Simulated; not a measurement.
## Electronic structure of LiTi10O20 (cell with a defect) in real space

Input file:

```
crystal:
  lattice:
    - [-1.8996000593, -5.6988001778, 4.8488720583]
    - [-5.6988001778, 1.8996000593, -4.8488720583]
    - [5.6988001778, -1.8996000593, -4.8488720583]
  atoms:
    - { symbol: Ti, position: [0.4, 0.8, 0.6] }
    - { symbol: Ti, position: [0.0, 0.0, 0.0] }
    - { symbol: Ti, position: [0.2, 0.4, 0.8] }
    - { symbol: Ti, position: [0.8, 0.6, 0.2] }
    - { symbol: Ti, position: [0.6, 0.2, 0.4] }
    - { symbol: Ti, position: [0.5, 0.25, 0.75] }
    - { symbol: Ti, position: [0.1, 0.45, 0.15] }
    - { symbol: Ti, position: [0.3, 0.85, 0.95] }
    - { symbol: Ti, position: [0.9, 0.05, 0.35] }
    - { symbol: Ti, position: [0.7, 0.65, 0.55] }
    - { symbol: O, position: [0.5, 0.043518464, 0.543518464] }
    - { symbol: O, position: [0.1, 0.243518464, 0.943518464] }
    - { symbol: O, position: [0.3, 0.643518464, 0.743518464] }
    - { symbol: O, position: [0.8954624401, 0.8499798761, 0.1463911637], spin: 0.2 }
    - { symbol: O, position: [0.7, 0.443518464, 0.343518464] }
    - { symbol: O, position: [0.4, 0.593518464, 0.393518464] }
    - { symbol: O, position: [1.002789055, 0.7888614897, 0.7846332956], spin: 0.2 }
    - { symbol: O, position: [0.2, 0.193518464, 0.593518464] }
    - { symbol: O, position: [0.7967166648, 0.4013190338, 0.9789570029], spin: 0.2 }
    - { symbol: O, position: [0.6, 0.993518464, 0.193518464] }
    - { symbol: O, position: [0.5, 0.456481536, 0.956481536] }
    - { symbol: O, position: [0.1, 0.656481536, 0.356481536] }
    - { symbol: O, position: [0.3, 0.056481536, 0.156481536] }
    - { symbol: O, position: [0.9, 0.256481536, 0.556481536] }
    - { symbol: O, position: [0.7, 0.856481536, 0.756481536] }
    - { symbol: O, position: [0.8, 0.806481536, 0.406481536] }
    - { symbol: O, position: [0.4, 0.006481536, 0.806481536] }
    - { symbol: O, position: [0.6, 0.406481536, 0.606481536] }
    - { symbol: O, position: [0.208500866, 0.6096886871, 0.0053143413], spin: 0.2 }
    - { symbol: O, position: [0.0, 0.206481536, 0.206481536] }
    - { symbol: Li, position: [0.9486962907, 0.6445989963, 0.9609729925], spin: 0.2 }
  host:
    lattice:
      - [-1.8996000593, 1.8996000593, 4.8488720583]
      - [1.8996000593, -1.8996000593, 4.8488720583]
      - [1.8996000593, 1.8996000593, -4.8488720583]
    atoms:
      - { symbol: Ti, position: [0.0, 0.0, 0.0] }
      - { symbol: Ti, position: [0.75, 0.25, 0.5] }
      - { symbol: O, position: [0.956481536, 0.456481536, 0.5] }
      - { symbol: O, position: [0.206481536, 0.206481536, 0.0] }
      - { symbol: O, position: [0.543518464, 0.043518464, 0.5] }
      - { symbol: O, position: [0.793518464, 0.793518464, 0.0] }
basis:
  ecutwfc: 420
  xc_grid: 2
kpoints:
  mp_grid: { grid: [2, 2, 2], shift: [0.5, 0.5, 0.5] }
hamiltonian:
  xc: pbe
scf:
  occupations: { method: gaussian, width: 0.02 }
  lower_state_search: "off"
output:
  forces: true
  stress: false
  eigenvalues: true
  populations: true
  charged_corrections:
    defect_position: [0.95, 0.65, 0.96666667]
    epsilon: [[79.0575, 0.0, 0.0], [0.0, 79.0575, 0.0], [0.0, 0.0, 32.9095]]
  write_density: true
  write_potential: true
  elf: true
  volumetric_format: npy
magnetization:
  spin_polarized: true
relax:
  adjacent_minimum: "off"
  f_tol: 0.03
  max_steps: 40
```

Command:

```sh
dft run input.yaml --threads 8 --pin off --max-ram 16384MiB --backend cpu --events-out ev --progress --plain --runs-dir out
```

The fields are those of the run's last geometry, not of the input's.

The program warned that a starting moment wasn't kept; spin-polarised, but the moments vanished.

The calculation used DFT PBE, scalar-relativistic, plane waves, PAW.

In a PAW calculation such maps are meaningful between the atoms, not at the nuclei.

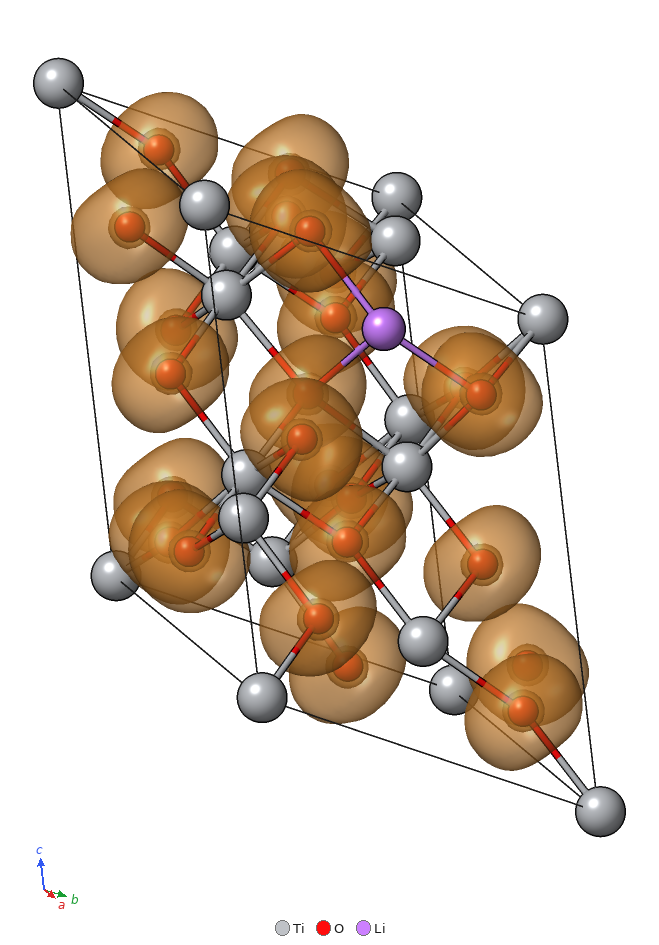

Figure 1. Isosurface of the electron localisation function at 0.65 (orange), seen slightly off an axis. Core shells and regions of very low density are left out. Sticks mark near contacts.

**Where are the electrons localised?**

The surface consists of 20 regions wrapped around O (the valence shell of each), counted in one cell of 31 atoms. Any copies at cell faces, edges or corners count once.


Li–O (1.89 Å): the ELF peaks at about 0.85 in the valence shell of O, 0.6 Å from its nucleus, and is about 0.55 at the midpoint. Ti–O (1.91 Å): the ELF peaks at about 0.85 in the valence shell of O, 0.6 Å from its nucleus, and is about 0.20 at the midpoint; no shared electron pair shows on this line.

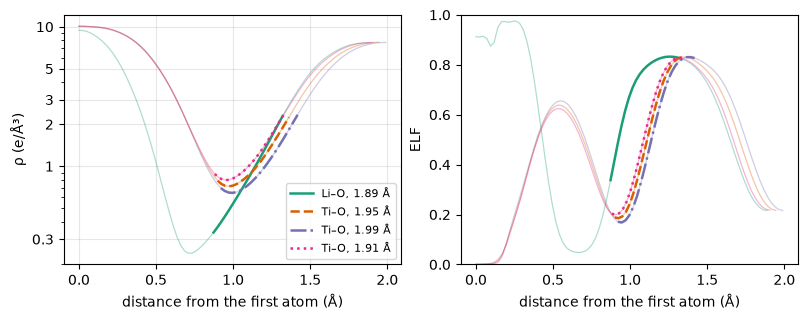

Figure 2. Valence electron density and ELF along straight lines between neighbouring atoms. Thin, pale parts lie inside the atomic spheres.

**What can be read from the curves?**

Li–O (1.89 Å): ρ is about 0.43 e/Å³ halfway; the ELF peaks at about 0.85 in the valence shell of O, 0.6 Å from its nucleus, and is about 0.55 at the midpoint.
Ti–O (1.95 Å): ρ at the midpoint is about 0.72 e/Å³; the ELF peaks at about 0.85 in the valence shell of O, 0.6 Å from its nucleus, and is about 0.20 at the midpoint: no shared electron pair shows on this line.
Ti–O (1.99 Å): the density is about 0.64 e/Å³ at the midpoint; the ELF peaks at about 0.85 in the valence shell of O, 0.6 Å from its nucleus, and is about 0.20 at the midpoint; no localised pair shows between them.
Ti–O (1.91 Å): ρ is about 0.8 e/Å³ halfway; the ELF peaks at about 0.85 in the valence shell of O, 0.6 Å from its nucleus, and is about 0.20 at the midpoint; no localised pair shows between them.

**Does the calculation make it a metal, or give it a gap?**

It has no gap at the Fermi level at this level of theory.

Timing: the PBE relaxation behind this (31 atoms in its input) took 2 min of wall time on 8 threads of Arm Neoverse V2, with a peak memory of 2.1 GiB. The machine was shared with other jobs. The program was a development build.
